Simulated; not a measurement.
# AgBiSe2: single points about a listed cell

How do energy, forces, pressure and gap of AgBiSe2 change under further strains and shifts, swapped elements? Each case is one self-consistent run.

Computed with an electronic-structure code (DFT PBE, scalar-relativistic, plane waves, PAW, unless a step's input says otherwise).

1 further run of the same task is left out (set aside as unsound or not needed).

### 1 The system as given

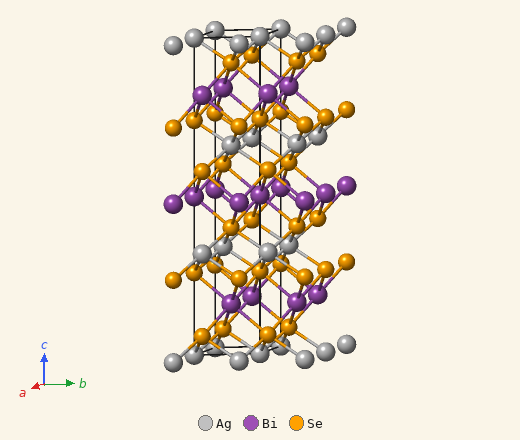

Start, viewed slightly off an axis; silver light grey, bismuth purple, selenium orange. 2×2×1 cells are drawn. Atoms on the faces are drawn again on the opposite ones. The cell drawn here is the conventional one.

Structure file:

```cif
data_structure
_symmetry_space_group_name_H-M 'R-3m:H'
_symmetry_Int_Tables_number 166
_cell_length_a 4.1646
_cell_length_b 4.1646
_cell_length_c 19.7925
_cell_angle_alpha 90.000
_cell_angle_beta 90.000
_cell_angle_gamma 120.000
_cell_volume 297.29
loop_
_atom_site_label
_atom_site_type_symbol
_atom_site_symmetry_multiplicity
_atom_site_Wyckoff_symbol
_atom_site_fract_x
_atom_site_fract_y
_atom_site_fract_z
_atom_site_occupancy
Ag1 Ag 3 a 0.00000 0.00000 0.00000 1
Bi1 Bi 3 b 0.33333 0.66667 0.16667 1
Se1 Se 6 c 0.66667 0.33333 0.07333 1
```

The structure comes from the Crystallography Open Database.

### 2 A change within the space group

What differs from the listed cell: strain xx, yy, zz, yz, xz, xy = -2.2, -2.2, -3.7, +0.0, +0.0, +0.0 %; atoms moved by 0.25 Å root mean square, at most 0.35 Å.

input.yaml

```yaml
crystal:
  lattice:
    - [2.0373592517, 1.1762699124, 6.3561023285]
    - [-2.0373592517, 1.1762699124, 6.3561023285]
    - [0.0, -2.3525398249, 6.3561023285]
  atoms:
    - { symbol: Ag, position: [0.0, 0.0, 0.0] }
    - { symbol: Bi, position: [0.5, 0.5, 0.5] }
    - { symbol: Se, position: [0.7221370155, 0.7221370155, 0.7221370155] }
    - { symbol: Se, position: [0.2778629845, 0.2778629845, 0.2778629845] }
basis:
  ecutwfc: 420
kpoints:
  mp_grid: { grid: [12, 12, 12] }
hamiltonian:
  xc: pbe
scf:
  occupations: { method: gaussian, width: 0.05 }
output:
  forces: true
  stress: true
  eigenvalues: true
```

On the command line:

```
> dft run input.yaml --threads 1 --pin off --max-ram 1331MiB --backend cpu --events-out ev --progress --plain --runs-dir out
```

Output (excerpt; [...] marks lines left out):

```text
Warning: RAYON_NUM_THREADS=1 ignored (pool sized by the plan → 1); use --threads N
[...]
Pseudopotentials: kind: paw
Pseudopotential: Ag, paw, valence charge 19, recommended cutoff 420 eV (normal), Ag.paw
Pseudopotential: Bi, paw, valence charge 15, recommended cutoff 420 eV (normal), Bi.paw
Pseudopotential: Se, paw, valence charge 16, recommended cutoff 420 eV (normal), Se.paw
Functional definition: PBE
[...]
Crystal: 4 atoms, lattice volume = 91.394 Å³
Basis set: ecut = 420 eV, 1797 PW (Γ), FFT grids on a1−a3, a2−a3, a3, exchange–correlation on 60×60×96 points (8 copies of the dense FFT grid, shifted against one another)
Bands: 40, of which v1, the nominal top of the filled ones, is band 33 counted from 1 (32 counted from 0)
Symmetry: 12 space group operations
Space group: R-3m (ITA 166), of the structure as read, at distance tolerance 4.5e-5 Å
k-points: 189 of 1728
[...]
SCF iter   1: F=—  HF=-30924.836618 eV  |F-HF|=—  |Δ(HF+E_count)|=         —  Δρ=2.61e-3  dr2=1.15e-2  ethr=1.77e-3  ⟨swp⟩=7.1  Hψ=28767  notcnv=0  defer=10
[...]
SCF iter   8: F=-30924.835863 eV  HF=-30924.835863 eV  |F-HF|=1.54e-8  |Δ(HF+E_count)|=   1.19e-8  Δρ=4.87e-6  dr2=4.40e-8  ethr=1.52e-10  ⟨swp⟩=7.4  Hψ=33463  notcnv=0
[...]
SCF converged after 8 iterations
Free energy (F): -30924.835863 eV
[...]
E sigma→0 (E₀):  -30924.834907 eV
Entropy (-TS):   -0.001911 eV (-0.478 meV/atom)
Fermi energy:    12.388534 eV
[...]
--- Forces (eV/Å), atoms counted from 1 ---
  atom   1  Ag     0.00000000     0.00000000    -0.00000000
  atom   2  Bi    -0.00000000     0.00000000     0.00000000
  atom   3  Se     0.00000000    -0.00000000     3.04939006
  atom   4  Se    -0.00000000     0.00000000    -3.04939006
[...]
--- Stress (GPa, compression-positive) ---
       11.079656       0.000000       0.000000
        0.000000      11.079656       0.000000
        0.000000       0.000000       4.786375
  P = ⅓ Tr σ = 8.9819 GPa (89.819 kbar)
--- Band table (eV; the first three rows and the last of 189) ---
[...]
```

Wall time 59 s (1 thread of an x86-64 CPU, shared host); peak memory 0.74 GiB.

### 3 A change within a subgroup

The change: strain xx, yy, zz, yz, xz, xy = +3.2, +3.0, +1.6, +0.9, +0.0, +0.0 %; atoms moved by 0.10 Å root mean square, at most 0.14 Å.

input.yaml

```yaml
crystal:
  lattice:
    - [2.1484924814, 1.2973700338, 6.7126735567]
    - [-2.1484924814, 1.2973700338, 6.7126735567]
    - [0.0, -2.4170032821, 6.6802855891]
  atoms:
    - { symbol: Ag, position: [0.0, 0.0, 0.0] }
    - { symbol: Bi, position: [0.5, 0.5, 0.5] }
    - { symbol: Se, position: [0.7422122861, 0.7422122861, 0.7563798497] }
    - { symbol: Se, position: [0.2577877139, 0.2577877139, 0.2436201503] }
basis:
  ecutwfc: 420
kpoints:
  mp_grid: { grid: [12, 12, 12] }
hamiltonian:
  xc: pbe
scf:
  occupations: { method: gaussian, width: 0.05 }
output:
  forces: true
  stress: true
  eigenvalues: true
```

On the command line:

```
> dft run input.yaml --threads 1 --pin off --max-ram 1331MiB --backend cpu --events-out ev --progress --plain --runs-dir out
```

Output (excerpt; [...] marks lines left out):

```text
Warning: RAYON_NUM_THREADS=1 ignored (pool sized by the plan → 1); use --threads N
[...]
Pseudopotentials: kind: paw
Pseudopotential: Ag, paw, valence charge 19, recommended cutoff 420 eV (normal), Ag.paw
Pseudopotential: Bi, paw, valence charge 15, recommended cutoff 420 eV (normal), Bi.paw
Pseudopotential: Se, paw, valence charge 16, recommended cutoff 420 eV (normal), Se.paw
Functional definition: PBE
[...]
Crystal: 4 atoms, lattice volume = 106.958 Å³
Basis set: ecut = 420 eV, 2079 PW (Γ), FFT grids on a1−a3, a2−a3, a3, exchange–correlation on 60×60×96 points (8 copies of the dense FFT grid, shifted against one another)
Bands: 40, of which v1, the nominal top of the filled ones, is band 33 counted from 1 (32 counted from 0)
Symmetry: 4 space group operations
Space group: C2/m (ITA 12), of the structure as read, at distance tolerance 4.7e-5 Å
k-points: 476 of 1728
[...]
SCF iter   1: F=—  HF=-30926.243020 eV  |F-HF|=—  |Δ(HF+E_count)|=         —  Δρ=8.97e-4  dr2=1.53e-3  ethr=1.77e-3  ⟨swp⟩=7.3  Hψ=72035  notcnv=0  defer=30
[...]
SCF iter   6: F=-30926.244577 eV  HF=-30926.244577 eV  |F-HF|=1.14e-8  |Δ(HF+E_count)|=   1.56e-7  Δρ=4.32e-6  dr2=2.01e-8  ethr=1.52e-10  ⟨swp⟩=8.9  Hψ=84589  notcnv=0
[...]
SCF converged after 6 iterations
Free energy (F): -30926.244577 eV
[...]
E sigma→0 (E₀):  -30926.244576 eV
Entropy (-TS):   -0.000002 eV (-0.000 meV/atom)
Fermi energy:    9.351487 eV
[...]
--- Forces (eV/Å), atoms counted from 1 ---
  atom   1  Ag     0.00000000     0.00000000     0.00000000
  atom   2  Bi     0.00000000     0.00000000     0.00000000
  atom   3  Se     0.00000000     0.22635846    -0.00520904
  atom   4  Se     0.00000000    -0.22635846     0.00520904
[...]
--- Stress (GPa, compression-positive) ---
       -3.583359       0.000000       0.000000
        0.000000      -2.452071      -1.214207
        0.000000      -1.214207      -2.267646
  P = ⅓ Tr σ = -2.7677 GPa (-27.677 kbar)
--- Band table (eV; the first three rows and the last of 476) ---
[...]
```

Wall time 2.5 min (1 thread of an x86-64 CPU, shared host); peak memory 1.3 GiB.

### 4 Substitution of an element, cell strained: Se → S, first probe

Against the listed cell: S takes all sites of Se, and lengths are scaled by 0.966 as a first guess of the size; strain xx, yy, zz, yz, xz, xy = +3.4, +3.4, -5.6, +0.0, +0.0, +0.0 %; atoms moved by 0.25 Å root mean square, at most 0.35 Å.

input.yaml

```yaml
crystal:
  lattice:
    - [2.0813678968, 1.2016783154, 6.0207766462]
    - [-2.0813678968, 1.2016783154, 6.0207766462]
    - [0.0, -2.403356631, 6.0207766462]
  atoms:
    - { symbol: Ag, position: [0.0, 0.0, 0.0] }
    - { symbol: Bi, position: [0.5, 0.5, 0.5] }
    - { symbol: S, position: [0.7221370155, 0.7221370155, 0.7221370155] }
    - { symbol: S, position: [0.2778629845, 0.2778629845, 0.2778629845] }
basis:
  ecutwfc: 420
kpoints:
  mp_grid: { grid: [6, 6, 6] }
hamiltonian:
  xc: pbe
scf:
  occupations: { method: gaussian, width: 0.1 }
output:
  forces: true
  stress: true
  eigenvalues: true
```

On the command line:

```
> dft run input.yaml --threads 1 --pin off --max-ram 1331MiB --backend cpu --events-out ev --progress --plain --runs-dir out
```

Output (excerpt; [...] marks lines left out):

```text
[...]
SCF converged after 7 iterations
Free energy (F): -21790.918898 eV
[...]
E sigma→0 (E₀):  -21790.916772 eV
Entropy (-TS):   -0.004253 eV (-1.063 meV/atom)
Fermi energy:    10.128232 eV
[...]
--- Forces (eV/Å), atoms counted from 1 ---
  atom   1  Ag     0.00000000     0.00000000     0.00000000
  atom   2  Bi     0.00000000     0.00000000     0.00000000
  atom   3  S      0.00000000    -0.00000000     2.59859797
  atom   4  S     -0.00000000     0.00000000    -2.59859797
[...]
--- Stress (GPa, compression-positive) ---
        0.462478      -0.000000       0.000000
       -0.000000       0.462478       0.000000
        0.000000       0.000000      -2.853161
  P = ⅓ Tr σ = -0.6427 GPa (-6.427 kbar)
--- Band table (eV; the first three rows and the last of 32) ---
  k-point 0: bands = ["-81.5439", "-45.0625", "-45.0625", "-45.0024", "-13.5653", "-13.5653", "-13.5551", "-13.5345", "-13.5345", "-4.2027", "-1.9736", "-0.6812", "4.3674", "4.3674", "5.6037", "5.9924", "5.9924", "7.2499", "7.8604", "8.1029", "8.1029", "9.6985", "9.6985", "11.1499", [...]
[...]
```

It took 11 s on 1 thread of an x86-64 CPU, shared host; peak memory 0.42 GiB.

### 5 Substitution of an element, cell strained: Se → S

input.yaml: that of step 4 with these lines changed.

```diff
@@ -13,3 +13,3 @@
 kpoints:
-  mp_grid: { grid: [6, 6, 6] }
+  mp_grid: { grid: [12, 12, 12] }
 hamiltonian:
```

On the command line:

```
> dft run input.yaml --threads 1 --pin off --max-ram 1331MiB --backend cpu --events-out ev --progress --plain --runs-dir out
```

Output (excerpt; [...] marks lines left out):

```text
Warning: RAYON_NUM_THREADS=1 ignored (pool sized by the plan → 1); use --threads N
[...]
Pseudopotentials: kind: paw
Pseudopotential: Ag, paw, valence charge 19, recommended cutoff 420 eV (normal), Ag.paw
Pseudopotential: Bi, paw, valence charge 15, recommended cutoff 420 eV (normal), Bi.paw
Pseudopotential: S, paw, valence charge 6, recommended cutoff 420 eV (normal), S.paw
Functional definition: PBE
[...]
Crystal: 4 atoms, lattice volume = 90.353 Å³
Basis set: ecut = 420 eV, 1749 PW (Γ), FFT grids on a1−a3, a2−a3, a3, exchange–correlation on 60×60×90 points (8 copies of the dense FFT grid, shifted against one another)
Bands: 28, of which v1, the nominal top of the filled ones, is band 23 counted from 1 (22 counted from 0)
Symmetry: 12 space group operations
Space group: R-3m (ITA 166), of the structure as read, at distance tolerance 4.5e-5 Å
k-points: 189 of 1728
[...]
SCF iter   1: F=—  HF=-21790.933350 eV  |F-HF|=—  |Δ(HF+E_count)|=         —  Δρ=2.81e-3  dr2=2.05e-2  ethr=1.77e-3  ⟨swp⟩=6.2  Hψ=21945  notcnv=0
[...]
SCF iter   7: F=-21790.931094 eV  HF=-21790.931094 eV  |F-HF|=2.78e-8  |Δ(HF+E_count)|=   6.68e-7  Δρ=6.90e-6  dr2=6.38e-8  ethr=2.17e-10  ⟨swp⟩=6.7  Hψ=25541  notcnv=0
[...]
SCF converged after 7 iterations
Free energy (F): -21790.931094 eV
[...]
E sigma→0 (E₀):  -21790.930189 eV
Entropy (-TS):   -0.001811 eV (-0.453 meV/atom)
Fermi energy:    10.139282 eV
[...]
--- Forces (eV/Å), atoms counted from 1 ---
  atom   1  Ag     0.00000000     0.00000000    -0.00000000
  atom   2  Bi    -0.00000000     0.00000000     0.00000000
  atom   3  S      0.00000000    -0.00000000     2.61832722
  atom   4  S     -0.00000000     0.00000000    -2.61832722
[...]
--- Stress (GPa, compression-positive) ---
        0.447724      -0.000000       0.000000
       -0.000000       0.447724       0.000000
        0.000000       0.000000      -2.848590
  P = ⅓ Tr σ = -0.6510 GPa (-6.510 kbar)
--- Band table (eV; the first three rows and the last of 189) ---
[... band rows left out ...]
[...]
```

Wall time 42 s (1 thread of an x86-64 CPU, shared host); peak memory 0.64 GiB.

### 6 All points side by side

| step | case | energy (meV/atom) | pressure (GPa) | largest force (eV/Å) | gap on the mesh (eV) |
| --- | --- | --- | --- | --- | --- |
| 2 | a change within the space group | +0.0 | 9.0 | 3.05 | 0.00 |
| 3 | a change within a subgroup | -352.4 | -2.8 | 0.23 | 0.19 |
| 5 | substitution of an element, cell strained: Se → S | n/a | -0.7 | 2.62 | 0.00 |

Energies are counted from step 2, with the smearing taken to zero. Other atoms or functionals have another zero of energy (n/a). A gap of 0.00 means none on the mesh at this level.

In words: Among the distorted cells of the listed formula and level the largest force, 3.05 eV/Å, comes in step 2, shared by 2 atoms. Among the distorted cells of the listed formula and level the gap runs from none (metal) to 0.19 eV. Spin-orbit coupling is left out, which matters for the bands of Bi.
